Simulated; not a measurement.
Geometry relaxation of Si24C24O (charge −1) (part 3 of 4)

Continued. System: Si24C24O (defect cell, 49 atoms in the cell, total charge −1). Method: DFT PBE, scalar-relativistic, plane waves, PAW, spin-polarised; cutoff 420 eV, 3×3×3 k-mesh, Gaussian smearing of 0.01 eV, collinear spins. The structure derives from a Materials Project entry. It belongs to a series of runs on one base structure; here: O interstitial, charge -1, atoms relaxed at the host's cell.

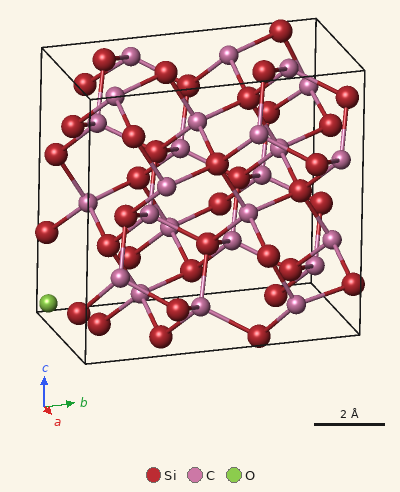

**Figure 1.** The geometry at step 2 of the log (ball-and-stick view of the cell of the calculation, seen slightly off an axis).

Output, continued:
```
  k-point 5 ↓: bands = ["-10.6681", "-5.1715", "-4.7806", "-4.6009", "-4.4717", "-4.1451", "-3.8879", "-3.5912", "-3.1607", "-2.3984", "-2.3605", "-2.2803", "-2.2131", "-2.1761", "-2.0982", "-2.0665", "-1.9822", "-1.8387", "-1.7533", "-1.5017", "-1.2425", "-1.1592", "-1.1112", "-0.9955", "-0.9493", "1.1847", "1.3236", "1.6286", "1.6651", "1.8000", "1.9138", "2.0736", "2.1189", "2.1919", "2.2322", "2.3025", "2.4971", "2.6914", "2.9791", "3.0765", "3.1205", "3.5032", "3.7342", "3.7736", "3.8963", "4.1430", "4.2588", "4.4344", "4.5938", "4.8287", "4.8916", "4.9512", "5.0700", "5.1357", "5.3014", "5.4660", "5.5459", "5.8198", "5.8730", "5.9299", "5.9487", "5.9592", "6.0620", "6.0936", "6.2878", "6.3647", "6.4200", "6.5010", "6.5852", "6.7356", "6.8011", "6.9168", "6.9710", "7.0348", "7.1072", "7.2355", "7.2520", "7.3107", "7.4920", "7.5879", "7.6307", "7.7384", "7.7761", "7.7910", "7.9235", "7.9646", "7.9972", "8.0726", "8.2260", "8.3211", "8.4164", "8.4791", "8.5796", "8.6209", "8.7437", "8.8452", "8.9858", "9.3177", "9.4221", "9.6808", "12.5887", "12.9314", "13.0585", "13.1968", "13.2849", "13.3425", "13.5542", "13.6599", "13.7470", "13.7910", "13.8254", "13.9875", "14.2226", "14.4332", "14.7899", "14.9152", "15.0075", "15.0649", "15.1165", "15.1940", "15.2381", "15.2716", "15.4316", "15.4638", "15.5462", "15.6284", "15.6784", "15.7898", "15.8610", "15.9472", "16.0574", "16.2078", "16.2900", "16.3504", "16.4436", "16.5379", "16.6062", "16.8444", "16.8815", "17.0115", "17.0815", "17.1592", "17.2443", "17.2950", "17.3765", "17.4470", "17.5803", "17.7626", "17.8709"]
--- Relaxed structure (6 steps of the walk, 6 accepted, 0 SCFs on fresh bases) ---
  F+E_penalty+E_count = -21842.98225355 eV   max|allowed force component| = 1.364e-2 eV/Å
  atoms:
    - { symbol: Si, position: [0.3341184702367828, 0.6673348507213359, 0.49868750439138426] }
    - { symbol: Si, position: [0.6627345143414742, 0.999540985928278, 0.8321986153178482] }
    - { symbol: Si, position: [0.5072236776627539, 0.832927368261537, 0.16842271959844057] }
    - { symbol: Si, position: [0.49868750439138426, 0.33411847023678276, 0.6673348507213359] }
    - { symbol: Si, position: [0.3340772206767535, 0.16859989526146774, 1.0010114973796829] }
    - { symbol: Si, position: [0.6673348507213359, 0.4986875043913843, 0.33411847023678276] }
    - { symbol: Si, position: [0.9995409859282782, 0.8321986153178483, 0.6627345143414745] }
    - { symbol: Si, position: [0.8321986153178483, 0.6627345143414745, 0.9995409859282782] }
    - { symbol: Si, position: [0.1685998952614678, 1.001011497379683, 0.33407722067675355] }
    - { symbol: Si, position: [0.832927368261537, 0.16842271959844057, 0.5072236776627539] }
    - { symbol: Si, position: [0.16842271959844063, 0.5072236776627539, 0.832927368261537] }
    - { symbol: Si, position: [1.0010114973796829, 0.3340772206767536, 0.16859989526146785] }
    - { symbol: Si, position: [0.49824588679421455, 0.6688763019494501, 0.8332702927651342] }
    - { symbol: Si, position: [0.84390758469197, 1.0012648317016455, 0.16036490935463776] }
    - { symbol: Si, position: [0.6688763019494501, 0.8332702927651343, 0.49824588679421444] }
    - { symbol: Si, position: [0.661969519222287, 0.3349961711553972, 0.9995196749851221] }
    - { symbol: Si, position: [0.5028811923856672, 0.1661380643703108, 0.33219600059410714] }
    - { symbol: Si, position: [0.8332702927651342, 0.49824588679421444, 0.6688763019494502] }
    - { symbol: Si, position: [0.16036490935463765, 0.8439075846919699, 1.0012648317016455] }
    - { symbol: Si, position: [0.9995196749851222, 0.661969519222287, 0.33499617115539737] }
    - { symbol: Si, position: [0.3349961711553972, 0.9995196749851222, 0.6619695192222868] }
    - { symbol: Si, position: [1.0012648317016455, 0.16036490935463765, 0.84390758469197] }
    - { symbol: Si, position: [0.33219600059410714, 0.5028811923856672, 0.1661380643703108] }
    - { symbol: Si, position: [0.1661380643703108, 0.33219600059410714, 0.5028811923856672] }
    - { symbol: C, position: [0.4609224690747183, 0.7919312722979097, 0.6228784793923959] }
    - { symbol: C, position: [0.7747844441396964, 0.13080165823441742, 0.9536972205079437] }
    - { symbol: C, position: [0.6306887944609155, 0.9592505961859759, 0.291893702042466] }
    - { symbol: C, position: [0.6228784793923959, 0.46092246907471823, 0.7919312722979097] }
    - { symbol: C, position: [0.4572601008407196, 0.294836992796609, 0.12668846746584633] }
    - { symbol: C, position: [0.7919312722979097, 0.6228784793923959, 0.46092246907471823] }
    - { symbol: C, position: [0.13080165823441747, 0.9536972205079437, 0.7747844441396963] }
    - { symbol: C, position: [0.9536972205079437, 0.7747844441396965, 0.13080165823441753] }
    - { symbol: C, position: [0.294836992796609, 0.1266884674658463, 0.45726010084071966] }
    - { symbol: C, position: [0.959250596185976, 0.29189370204246595, 0.6306887944609155] }
    - { symbol: C, position: [0.2918937020424659, 0.6306887944609156, 0.9592505961859759] }
    - { symbol: C, position: [0.12668846746584633, 0.4572601008407196, 0.294836992796609] }
    - { symbol: C, position: [0.2920532629583792, 0.460503060664913, 0.6250906757497291] }
    - { symbol: C, position: [0.6259025265512252, 0.7907601091556504, 0.9576995933453658] }
    - { symbol: C, position: [0.460503060664913, 0.6250906757497291, 0.2920532629583792] }
    - { symbol: C, position: [0.45546110347466373, 0.12526401387720743, 0.7901281835484805] }
    - { symbol: C, position: [0.30322956751445285, 0.9577362226333159, 0.12949299952697468] }
    - { symbol: C, position: [0.625090675749729, 0.2920532629583792, 0.460503060664913] }
    - { symbol: C, position: [0.9576995933453658, 0.6259025265512252, 0.7907601091556504] }
    - { symbol: C, position: [0.7901281835484804, 0.4554611034746637, 0.12526401387720754] }
    - { symbol: C, position: [0.12526401387720754, 0.7901281835484804, 0.45546110347466373] }
    - { symbol: C, position: [0.7907601091556504, 0.9576995933453658, 0.6259025265512252] }
    - { symbol: C, position: [0.12949299952697468, 0.30322956751445296, 0.9577362226333158] }
    - { symbol: C, position: [0.9577362226333158, 0.12949299952697468, 0.30322956751445296] }
    - { symbol: O, position: [0.03609228931234251, 0.03609228931234251, 0.03609228931234251] }
--- Löwdin populations: 49 sites ---
  site symbol       q [e]    m [muB]
     0     Si      2.9474    -0.0007
     1     Si      2.9348     0.0005
     2     Si      2.9525     0.0056
     3     Si      2.9474    -0.0007
     4     Si      2.9535    -0.0024
     5     Si      2.9474    -0.0007
     6     Si      2.9348     0.0005
     7     Si      2.9348     0.0005
     8     Si      2.9535    -0.0024
     9     Si      2.9525     0.0056
    10     Si      2.9525     0.0056
    11     Si      2.9535    -0.0024
    12     Si      2.9463    -0.0003
    13     Si      2.8793     0.0032
    14     Si      2.9463    -0.0003
    15     Si      2.9320     0.0009
    16     Si      2.9460     0.0003
    17     Si      2.9463    -0.0003
    18     Si      2.8793     0.0032
    19     Si      2.9320     0.0009
    20     Si      2.9320     0.0009
    21     Si      2.8793     0.0032
    22     Si      2.9460     0.0003
    23     Si      2.9460     0.0003
    24      C      4.9993     0.0109
    25      C      4.9910     0.0787
    26      C      5.0024     0.0254
    27      C      4.9993     0.0109
    28      C      4.9983     0.0135
    29      C      4.9993     0.0109
    30      C      4.9910     0.0787
    31      C      4.9910     0.0787
    32      C      4.9983     0.0135
    33      C      5.0024     0.0254
    34      C      5.0024     0.0254
    35      C      4.9983     0.0135
    36      C      4.9948     0.0075
    37      C      4.9993     0.0110
    38      C      4.9948     0.0075
    39      C      4.9938     0.0179
    40      C      4.9537     0.0565
    41      C      4.9948     0.0075
    42      C      4.9993     0.0110
    43      C      4.9938     0.0179
    44      C      4.9938     0.0179
    45      C      4.9993     0.0110
    46      C      4.9537     0.0565
    47      C      4.9537     0.0565
    48      O      6.6639     0.2954
  spilling = 0.010367 (of n_electrons = 199.000000)
```

File populations.tsv:
```
# site	symbol	l	j	q_up	q_dn
# orbitals = lowdin
# n_electrons = 199.000000
# spilling = 0.010367
0	Si	0_3S	-	0.458450	0.458712
0	Si	1_3P	-	1.014872	1.015351
1	Si	0_3S	-	0.452083	0.452598
1	Si	1_3P	-	1.015549	1.014524
2	Si	0_3S	-	0.456643	0.456795
2	Si	1_3P	-	1.022390	1.016682
3	Si	0_3S	-	0.458450	0.458712
3	Si	1_3P	-	1.014872	1.015351
4	Si	0_3S	-	0.462871	0.463421
4	Si	1_3P	-	1.012669	1.014559
5	Si	0_3S	-	0.458450	0.458712
5	Si	1_3P	-	1.014872	1.015351
6	Si	0_3S	-	0.452083	0.452598
6	Si	1_3P	-	1.015549	1.014524
7	Si	0_3S	-	0.452083	0.452598
7	Si	1_3P	-	1.015549	1.014524
8	Si	0_3S	-	0.462871	0.463421
8	Si	1_3P	-	1.012669	1.014559
9	Si	0_3S	-	0.456643	0.456795
9	Si	1_3P	-	1.022390	1.016682
10	Si	0_3S	-	0.456643	0.456795
10	Si	1_3P	-	1.022390	1.016682
11	Si	0_3S	-	0.462871	0.463421
11	Si	1_3P	-	1.012669	1.014559
12	Si	0_3S	-	0.456625	0.456913
12	Si	1_3P	-	1.016337	1.016376
13	Si	0_3S	-	0.446102	0.447500
13	Si	1_3P	-	0.995139	0.990521
14	Si	0_3S	-	0.456625	0.456913
14	Si	1_3P	-	1.016337	1.016376
15	Si	0_3S	-	0.449745	0.450269
15	Si	1_3P	-	1.016752	1.015278
16	Si	0_3S	-	0.459553	0.459689
16	Si	1_3P	-	1.013596	1.013202
17	Si	0_3S	-	0.456625	0.456913
17	Si	1_3P	-	1.016337	1.016376
18	Si	0_3S	-	0.446102	0.447500
18	Si	1_3P	-	0.995139	0.990521
19	Si	0_3S	-	0.449745	0.450269
19	Si	1_3P	-	1.016752	1.015278
20	Si	0_3S	-	0.449745	0.450269
20	Si	1_3P	-	1.016752	1.015278
21	Si	0_3S	-	0.446102	0.447500
21	Si	1_3P	-	0.995139	0.990521
22	Si	0_3S	-	0.459553	0.459689
22	Si	1_3P	-	1.013596	1.013202
23	Si	0_3S	-	0.459553	0.459689
23	Si	1_3P	-	1.013596	1.013202
24	C	0_2S	-	0.585271	0.584957
24	C	1_2P	-	1.919838	1.909222
25	C	0_2S	-	0.596108	0.592387
25	C	1_2P	-	1.938719	1.863774
26	C	0_2S	-	0.592484	0.592007
26	C	1_2P	-	1.921390	1.896470
27	C	0_2S	-	0.585271	0.584957
27	C	1_2P	-	1.919838	1.909222
28	C	0_2S	-	0.584277	0.583838
28	C	1_2P	-	1.921619	1.908603
29	C	0_2S	-	0.585271	0.584957
29	C	1_2P	-	1.919838	1.909222
30	C	0_2S	-	0.596108	0.592387
30	C	1_2P	-	1.938719	1.863774
31	C	0_2S	-	0.596108	0.592387
31	C	1_2P	-	1.938719	1.863774
32	C	0_2S	-	0.584277	0.583838
32	C	1_2P	-	1.921619	1.908603
33	C	0_2S	-	0.592484	0.592007
33	C	1_2P	-	1.921390	1.896470
34	C	0_2S	-	0.592484	0.592007
34	C	1_2P	-	1.921390	1.896470
35	C	0_2S	-	0.584277	0.583838
35	C	1_2P	-	1.921619	1.908603
36	C	0_2S	-	0.584496	0.584374
36	C	1_2P	-	1.916659	1.909287
37	C	0_2S	-	0.583956	0.583661
37	C	1_2P	-	1.921175	1.910475
38	C	0_2S	-	0.584496	0.584374
38	C	1_2P	-	1.916659	1.909287
39	C	0_2S	-	0.586632	0.585945
39	C	1_2P	-	1.919260	1.902005
40	C	0_2S	-	0.596490	0.593964
40	C	1_2P	-	1.908628	1.854618
41	C	0_2S	-	0.584496	0.584374
41	C	1_2P	-	1.916659	1.909287
42	C	0_2S	-	0.583956	0.583661
42	C	1_2P	-	1.921175	1.910475
43	C	0_2S	-	0.586632	0.585945
43	C	1_2P	-	1.919260	1.902005
44	C	0_2S	-	0.586632	0.585945
44	C	1_2P	-	1.919260	1.902005
45	C	0_2S	-	0.583956	0.583661
45	C	1_2P	-	1.921175	1.910475
46	C	0_2S	-	0.596490	0.593964
46	C	1_2P	-	1.908628	1.854618
47	C	0_2S	-	0.596490	0.593964
47	C	1_2P	-	1.908628	1.854618
48	O	0_2S	-	0.857727	0.853329
48	O	1_2P	-	2.621959	2.330933
```

Trajectory as extended XYZ (Å, eV, eV/Å), 6 frames, from step=1 to step=6:
```
49
Lattice="3.0919 5.3554 5.0743 -6.1839 0.0000 5.0743 3.0919 -5.3554 5.0743" Properties=species:S:1:pos:R:3:forces:R:3 step=1 energy=-21842.95831
Si   -1.5508   -0.8813    7.6153   -0.0269  -0.0247  -0.0225
Si   -1.5563   -0.9054   12.6530   -0.0780  -0.0404   0.2019
Si   -3.0584    1.8136    7.6466   -0.2255  -0.1034   0.1100
Si    1.5386   -0.9024    7.6153    0.0348  -0.0110  -0.0225
Si    3.0858   -3.5679    7.6347    0.0071  -0.1171  -0.0644
Si    0.0122    1.7837    7.6153   -0.0079   0.0357  -0.0225
Si   -0.0059    1.8005   12.6530    0.0040   0.0878   0.2019
Si    1.5622   -0.8951   12.6530    0.0740  -0.0474   0.2019
Si   -4.6328   -0.8884    7.6347   -0.1050   0.0524  -0.0644
Si    3.0998    1.7418    7.6466    0.0232   0.2469   0.1100
Si   -0.0414   -3.5555    7.6466    0.2022  -0.1436   0.1100
Si    1.5470    4.4563    7.6347    0.0979   0.0647  -0.0644
Si   -0.0171   -1.7904   10.1491   -0.0169  -0.1126  -0.0199
Si   -3.0895    3.6478   10.1647    0.0431   0.2682   0.2173
Si   -1.5420    0.9100   10.1491   -0.0890   0.0709  -0.0199
Si    3.0596   -1.8075   10.1398    0.1822   0.0000  -0.1173
Si    1.5517    0.9122    5.0856    0.0202  -0.0074  -0.1389
Si    1.5591    0.8804   10.1491    0.1060   0.0416  -0.0199
Si   -1.6143   -4.4995   10.1647   -0.2538  -0.0968   0.2173
Si    0.0355    3.5535   10.1398   -0.0911   0.1578  -0.1173
Si   -3.0952   -1.7460   10.1398   -0.0911  -0.1578  -0.1173
Si    4.7038    0.8517   10.1647    0.2107  -0.1714   0.2173
Si   -1.5659    0.8877    5.0856   -0.0037   0.0212  -0.1389
Si    0.0142   -1.7999    5.0856   -0.0165  -0.0138  -0.1389
C    -1.5458   -0.8695    9.5184    0.0410   0.0479   0.0418
C     4.5350   -0.9587    9.4379   -0.1172  -0.0244  -0.1436
C    -3.0826    1.8077    9.5453    0.0795  -0.0057   0.0017
C     1.5259   -0.9040    9.5184   -0.0620   0.0115   0.0418
C    -0.0162    1.7718    4.4611   -0.0537  -0.0101   0.0902
C     0.0199    1.7734    9.5184    0.0210  -0.0594   0.0418
C    -3.0977   -3.4481    9.4379    0.0374   0.1137  -0.1436
C    -1.4372    4.4067    9.4379    0.0798  -0.0892  -0.1436
C     1.5425   -0.8719    4.4611    0.0181   0.0515   0.0902
C     3.1068    1.7658    9.5453   -0.0447  -0.0660   0.0017
C    -0.0242   -3.5735    9.5453   -0.0348   0.0717   0.0017
C    -1.5264   -0.8999    4.4611    0.0356  -0.0414   0.0902
C    -0.0113   -1.7832    6.9921   -0.0138   0.0576   0.0084
C     0.0049   -1.7785   12.0474    0.0408   0.0509  -0.0495
C    -1.5387    0.9014    6.9921    0.0567  -0.0169   0.0084
C     3.0762   -1.7915    6.9634    0.0217   0.0544  -0.0737
C    -4.5932    0.9251    7.0565    0.1879   0.0955  -0.0720
C     1.5500    0.8819    6.9921   -0.0430  -0.0407   0.0084
C     1.5378    0.8935   12.0474   -0.0645   0.0099  -0.0495
C     0.0134    3.5598    6.9634   -0.0579  -0.0084  -0.0737
C    -3.0896   -1.7683    6.9634    0.0362  -0.0460  -0.0737
C    -1.5427    0.8850   12.0474    0.0237  -0.0608  -0.0495
C     1.4954   -4.4404    7.0565   -0.1767   0.1149  -0.0720
C     3.0977    3.5153    7.0565   -0.0112  -0.2105  -0.0720
O     0.0000    0.0000    0.5303    0.0000   0.0000   0.0917
49
Lattice="3.0919 5.3554 5.0743 -6.1839 0.0000 5.0743 3.0919 -5.3554 5.0743" Properties=species:S:1:pos:R:3:forces:R:3 step=2 energy=-21842.97742
Si   -1.5527   -0.8814    7.6125    0.0186   0.0059  -0.0217
Si   -1.5580   -0.9081   12.6557   -0.0137   0.0041   0.0801
Si   -3.0592    1.8147    7.6524   -0.0949  -0.0356   0.0396
Si    1.5397   -0.9040    7.6125   -0.0144   0.0131  -0.0217
Si    3.0858   -3.5707    7.6310   -0.0017  -0.0342  -0.0090
Si    0.0131    1.7854    7.6125   -0.0042  -0.0190  -0.0217
Si   -0.0074    1.8033   12.6557    0.0104   0.0098   0.0801
Si    1.5654   -0.8952   12.6557    0.0033  -0.0139   0.0801
Si   -4.6352   -0.8870    7.6310   -0.0288   0.0186  -0.0090
Si    3.1012    1.7420    7.6524    0.0166   0.1000   0.0396
Si   -0.0420   -3.5567    7.6524    0.0783  -0.0644   0.0396
Si    1.5494    4.4577    7.6310    0.0305   0.0156  -0.0090
Si   -0.0200   -1.7924   10.1500    0.0078  -0.0482   0.0045
Si   -3.0877    3.6544   10.1730    0.0247   0.1428   0.0954
Si   -1.5422    0.9135   10.1500   -0.0456   0.0174   0.0045
Si    3.0626   -1.8085   10.1325    0.0684   0.0035  -0.0338
Si    1.5535    0.9150    5.0807    0.0099  -0.0226  -0.0302
Si    1.5623    0.8788   10.1500    0.0379   0.0308   0.0045
Si   -1.6209   -4.5013   10.1730   -0.1360  -0.0500   0.0954
Si    0.0349    3.5565   10.1325   -0.0372   0.0575  -0.0338
Si   -3.0975   -1.7480   10.1325   -0.0312  -0.0610  -0.0338
Si    4.7087    0.8469   10.1730    0.1113  -0.0928   0.0954
Si   -1.5691    0.8878    5.0807    0.0146   0.0199  -0.0302
Si    0.0157   -1.8028    5.0807   -0.0245   0.0027  -0.0302
C    -1.5463   -0.8665    9.5177    0.0046   0.0026   0.0106
C     4.5364   -0.9588    9.4371   -0.0389   0.0045  -0.0604
C    -3.0796    1.8148    9.5496    0.0279  -0.0487  -0.0381
C     1.5236   -0.9059    9.5177   -0.0045   0.0027   0.0106
C    -0.0182    1.7701    4.4587   -0.0187   0.0193   0.0413
C     0.0227    1.7724    9.5177   -0.0001  -0.0053   0.0106
C    -3.0985   -3.4492    9.4371    0.0233   0.0314  -0.0604
C    -1.4378    4.4080    9.4371    0.0156  -0.0359  -0.0604
C     1.5420   -0.8693    4.4587    0.0261   0.0066   0.0413
C     3.1114    1.7597    9.5496   -0.0561   0.0002  -0.0381
C    -0.0318   -3.5744    9.5496    0.0282   0.0485  -0.0381
C    -1.5238   -0.9008    4.4587   -0.0074  -0.0259   0.0413
C    -0.0122   -1.7841    6.9900    0.0015   0.0365   0.0177
C     0.0067   -1.7770   12.0487    0.0061   0.0114  -0.0301
C    -1.5390    0.9026    6.9900    0.0309  -0.0196   0.0177
C     3.0767   -1.7929    6.9568    0.0111   0.0268   0.0061
C    -4.5883    0.9279    7.0585    0.0890   0.0503  -0.0541
C     1.5512    0.8815    6.9900   -0.0324  -0.0169   0.0177
C     1.5356    0.8943   12.0487   -0.0129  -0.0004  -0.0301
C     0.0143    3.5609    6.9568   -0.0288  -0.0037   0.0061
C    -3.0910   -1.7681    6.9568    0.0176  -0.0230   0.0061
C    -1.5423    0.8827   12.0487    0.0068  -0.0110  -0.0301
C     1.4906   -4.4375    7.0585   -0.0880   0.0519  -0.0541
C     3.0977    3.5096    7.0585   -0.0010  -0.1022  -0.0541
O     0.0000    0.0000    0.5487    0.0000   0.0000  -0.0542
```

Run time: the PBE relaxation behind this (49 atoms in its input) took 4.1 min on 4 threads of Arm Neoverse V2, with a peak memory of 2 GiB. Command: `dft run input.yaml --threads 4 --pin off --max-ram 8192MiB --backend cpu --events-out ev --progress --plain --runs-dir out`. The machine was shared, and the program was a development build.
